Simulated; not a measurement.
**A point defect in ZrCl4: densities and their changes**

Supercell: a = 10.40 Å, b = 10.40 Å, c = 12.51 Å, α = 113.54°, β = 113.54°, γ = 90.83°.

Theory: DFT PBE, scalar-relativistic, plane waves, PAW.

Core electrons are frozen (PAW), so the maps are meaningful between the atoms, not at the nuclei.

Part 1: The defect

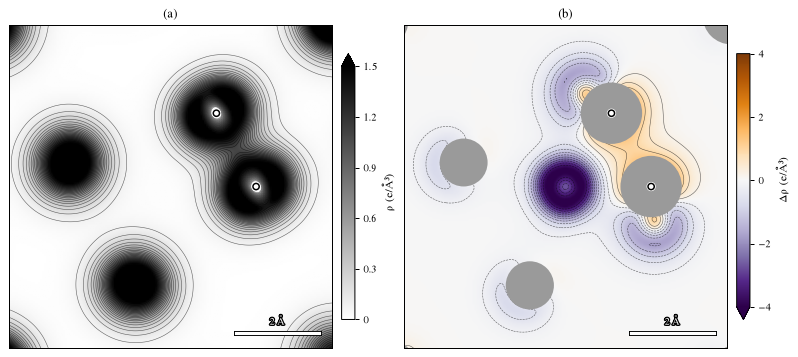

A point defect in ZrCl4, in a 40-site supercell (relaxed): (a) valence pseudo-density and (b) its difference from the perfect crystal, on a plane through the defect site (centre) and two of its neighbours; periodic copies of the defect may show near the edges. Circles mark nuclei; grey discs cover the cores in (b).

Host space group P2/c; k mesh 1×1×1 (Γ alone, too coarse to place levels well against the band edges), Gaussian smearing of 0.05 eV; spin-polarised. The defect started at one place with small seeded moments; other sites and spin states weren't tried.

Q: Which defect is it: a zirconium vacancy, a chlorine vacancy or interstitial Li?

A: A zirconium vacancy: the site holds no atom, and the density that its bonds or shells gave is missing. Counted by group (filled d shells left out), the cell holds 4 valence electrons fewer than the perfect one.

Part 2: Spin

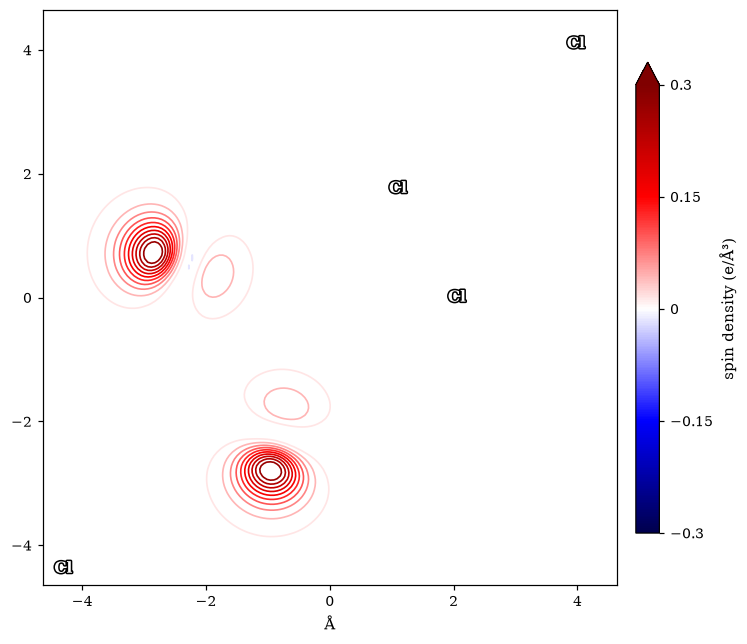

A zirconium vacancy in ZrCl4 (40-site supercell, relaxed). Spin density (up less down): a map on a plane through the defect site (centre) and two of its neighbours; periodic copies of the defect may show near the edges.

Q: How large is the moment, and where does it sit?

A: The supercell carries 2.0 μB. The unpaired spin is localised: about 95 % of it stands above the even share that like atoms far from the site hold, and about 95 % lies on the six atoms within 2.6 Å of the site, out of 39. The largest shares are on two Cl atoms 2.3 Å from the site (50 % together) and two Cl atoms 2.6 Å from the site (45 % together). Shares are sums over atomic cells sized by the Bader volumes. Semilocal functionals spread out holes in oxides and halides, where they can trap themselves on one or two anions.

Part 3: States near the Fermi level

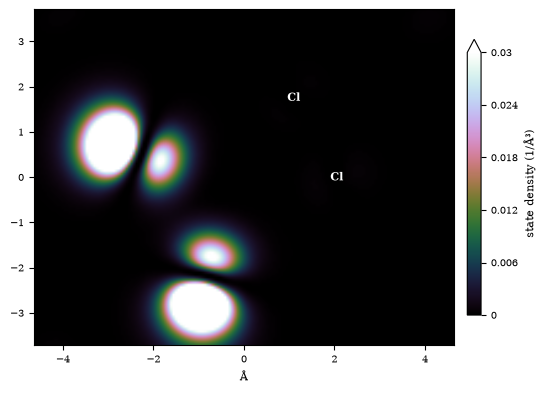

*A zirconium vacancy in ZrCl4 (40-site supercell, relaxed). Density of the Kohn–Sham states between +0.14 and +0.23 eV from the Fermi level (set midway between the highest filled and lowest empty level), scaled to one electron: a map on a plane through the defect site (centre) and two of its neighbours; periodic copies of the defect may show near the edges.*

Q: Is this a localised defect state, and where does it sit?

A: The summed density of these states is localised: about 95 % of it stands above the even share that like atoms far from the site hold, and about 95 % lies on the six atoms within 2.6 Å of the site, out of 39. The largest shares are on two Cl atoms 2.3 Å from the site (50 % together) and two Cl atoms 2.6 Å from the site (45 % together).
Shares are sums over atomic cells sized by the Bader volumes.
Projected on a minimal set of atomic orbitals, a measure other than the cells, its character is Cl 3p (over 95 %).
The window holds 2 spin-orbitals, empty, all of one spin.
The perfect supercell's gap on this k mesh is 3.7 eV (semilocal functionals narrow gaps, and a coarse mesh can miss the band edges).

Part 4: Another window

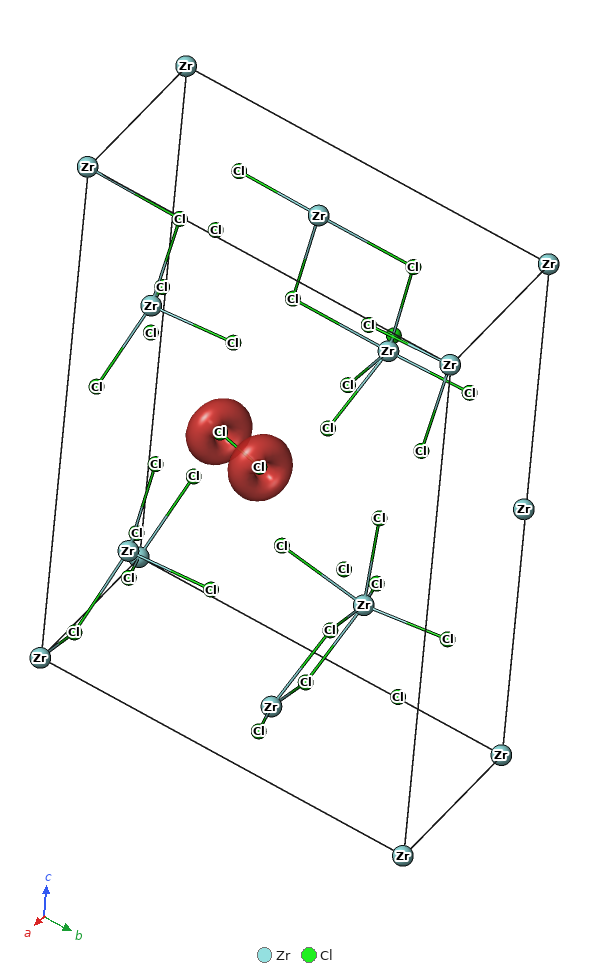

*A zirconium vacancy in ZrCl4 (40-site supercell, relaxed). Density of the Kohn–Sham states between −0.24 and −0.14 eV from the Fermi level (set midway between the highest filled and lowest empty level), scaled to one electron: red surface at 0.08 1/Å³, in the supercell (defect at the centre) seen slightly off an axis.*

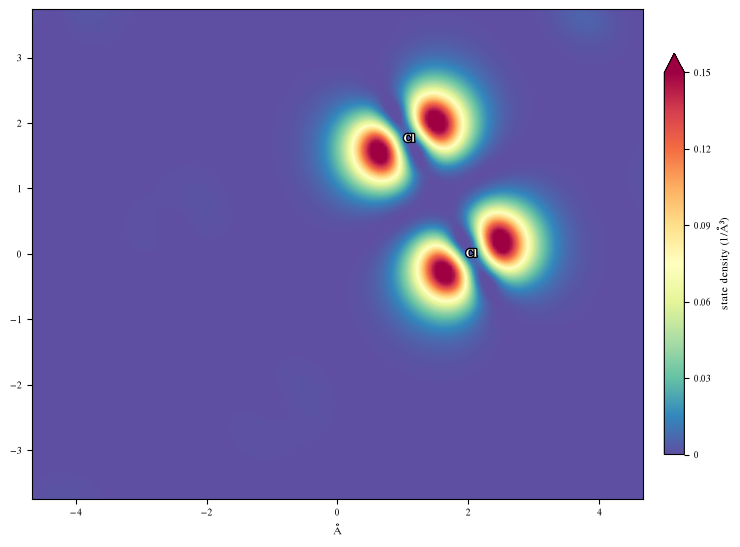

Second picture: a map on a plane through the defect site (centre) and two of its neighbours; periodic copies of the defect may show near the edges.

Q: Describe this state.

A: The summed density of these states is localised: about 90 % of it stands above the even share that like atoms far from the site hold, and about 90 % lies on the six atoms within 2.6 Å of the site, out of 39. The largest shares are on two Cl atoms 2.1 Å from the site (90 % together). Shares are sums over atomic cells sized by the Bader volumes. Projected on a minimal set of atomic orbitals, a measure other than the cells, its character is Cl 3p (over 95 %). The window holds 4 spin-orbitals, filled. The perfect supercell's gap on this k mesh is 3.7 eV (semilocal functionals narrow gaps, and a coarse mesh can miss the band edges).

Part 5: Changing the charge

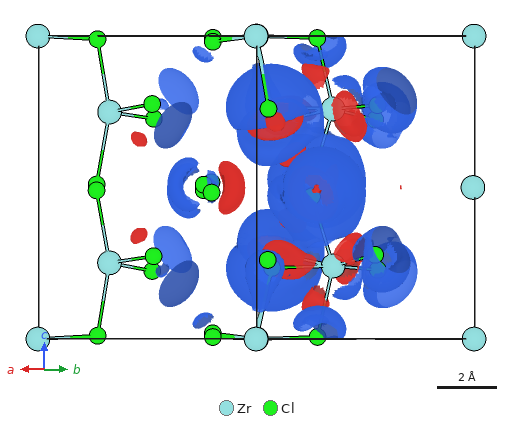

A zirconium vacancy in ZrCl4 (40-site supercell, charge −2 at the neutral defect's positions). Change of density from the neutral defect, for each electron added, positive where density is gained: blue surfaces at +0.003 and red ones at −0.003 1/Å³, in the supercell (defect at the centre) seen along [110] (the regions close to the nuclei are left out). Cores are masked to 1.0 Å (Zr) and 0.7 Å (Cl).

Host space group P2/c; k mesh 1×1×1 (Γ alone, too coarse to place levels well against the band edges), Gaussian smearing of 0.05 eV; spin-polarised; the charge is compensated by a uniform background, with no correction for the cell's size. The defect started at one place with small seeded moments; other sites and spin states weren't tried.

Q: Does the defect hold the charge?

A: The map is the change of the whole density, so it holds the host's screening as well as the carrier: about 60 % of it stands above the even share that like atoms far from the site hold, and about 60 % lies on the six atoms within 2.6 Å of the site, out of 39. The largest shares are on two Cl atoms 2.3 Å from the site (30 % together) and two Cl atoms 2.6 Å from the site (25 % together).
Shares are sums over atomic cells sized by the Bader volumes.
The moment goes from 2.0 to 0.0 μB.

Cost: 5 timed runs behind this (inputs of 39 to 40 atoms) needed 6.2 s to 3.8 min of wall time each (median 1.9 min), on 4 threads of Arm Neoverse V1. Launch command: `dft run input.yaml --threads 4 --pin off --max-ram 10240MiB --backend cpu --events-out ev --progress --plain --runs-dir out`. The machines were shared, so the times are rough. The program was a development build.
